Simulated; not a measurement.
# KSc$_{2}$F$_{7}$: what the fields show

Input file:

```
crystal:
  lattice:
    - [3.2972196354, -5.3877037036, 0.0]
    - [3.2972196354, 5.3877037036, 0.0]
    - [0.0, 0.0, 4.0810243623]
  atoms:
    - { symbol: K, position: [0.0, 0.0, 0.0] }
    - { symbol: Sc, position: [0.3077259848, 0.6922740152, 0.5] }
    - { symbol: Sc, position: [0.6922740152, 0.3077259848, 0.5] }
    - { symbol: F, position: [0.299972919, 0.700027081, 0.0] }
    - { symbol: F, position: [0.700027081, 0.299972919, 0.0] }
    - { symbol: F, position: [0.3349646138, 0.0433276611, 0.5] }
    - { symbol: F, position: [0.6650353862, 0.9566723389, 0.5] }
    - { symbol: F, position: [0.0433276611, 0.3349646138, 0.5] }
    - { symbol: F, position: [0.9566723389, 0.6650353862, 0.5] }
    - { symbol: F, position: [0.5, 0.5, 0.5] }
basis:
  ecutwfc: 420
kpoints:
  mp_grid: { grid: [4, 4, 6] }
hamiltonian:
  xc: pbe
scf:
  occupations: { method: gaussian, width: 0.05 }
output:
  forces: true
  stress: true
  eigenvalues: true
  write_density: true
  write_potential: true
  elf: true
  volumetric_format: npy
```

Launched as:

```sh
dft run input.yaml --threads 2 --pin off --max-ram 5120MiB --backend cpu --events-out ev --progress --plain --runs-dir out
```

Below, planes, directions and counts refer to the conventional cell (a = 6.59 Å, b = 10.78 Å, c = 4.08 Å, α = 90.00°, β = 90.00°, γ = 90.00°).

Space group Cmmm; a structure from a database of computed crystals, not necessarily the ambient phase.

These are results of DFT PBE, scalar-relativistic, plane waves, PAW, not measurements.

In a PAW calculation such maps are meaningful between the atoms, not at the nuclei.

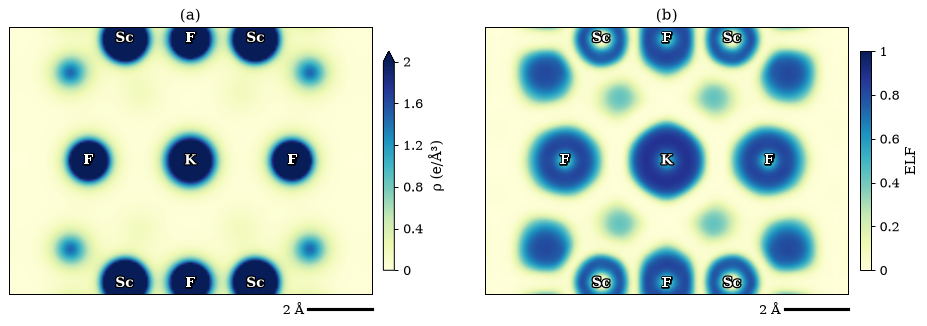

Figure 1. (a) valence pseudo-density; (b) electron localisation function on the (101) plane of the conventional cell.

Read the bonding off the picture.

- Atoms in the plane: K, Sc and F.
- Atoms just off the plane (F, 0.7 Å away) can leave unmarked features too.
- Sc–F (2.07 Å): ρ is about 0.46 e/Å³ halfway; the ELF peaks at about 0.80 in the valence shell of F, 0.6 Å from its nucleus, and drops to about 0.10 between the two atoms (no shared electron pair shows on this line).
- K–F (3.23 Å): ρ is about 0.03 e/Å³ halfway; the ELF is about 0 at the midpoint: a largely ionic contact.
- Between the atoms the lowest density in this plane is 0.007 e/Å³.
- The features right at K and Sc lie inside the PAW spheres, where the map follows smoothed inner orbitals and isn't to be read closely.

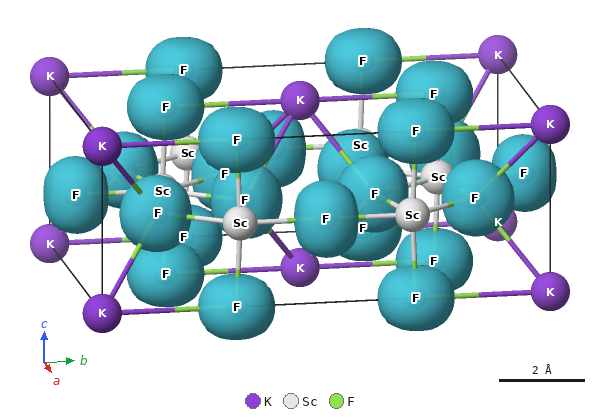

Figure 2. Isosurface of the ELF at 0.65 (cyan), seen slightly off an axis. Only the valence region is drawn (cores and ρ < 0.01 e/Å³ removed). Sticks mark near contacts.

Where are the electrons localised?

The surface consists of 14 regions wrapped around F (the valence shell of each), counted in one cell of 20 atoms. Any copies at cell faces, edges or corners count once.


Sc–F (2.04 Å): the ELF peaks at about 0.80 in the valence shell of F, 0.6 Å from its nucleus, and drops to about 0.10 between the two atoms; no localised pair shows between them. K–F (2.86 Å): the ELF is about 0 at the midpoint: a largely ionic contact.

Metal or insulator at this level of theory?

It is gapped, with a Kohn–Sham gap of 5.8 eV on the k-point mesh (the band edges may lie off the mesh, which would make the gap smaller).

Time and hardware: the PBE single point behind this (10 atoms in its input) needed 4.1 s on 2 threads of Intel Xeon 6975P-C (Granite Rapids), with a peak memory of 0.54 GiB. The host was shared, and the program was a development build.
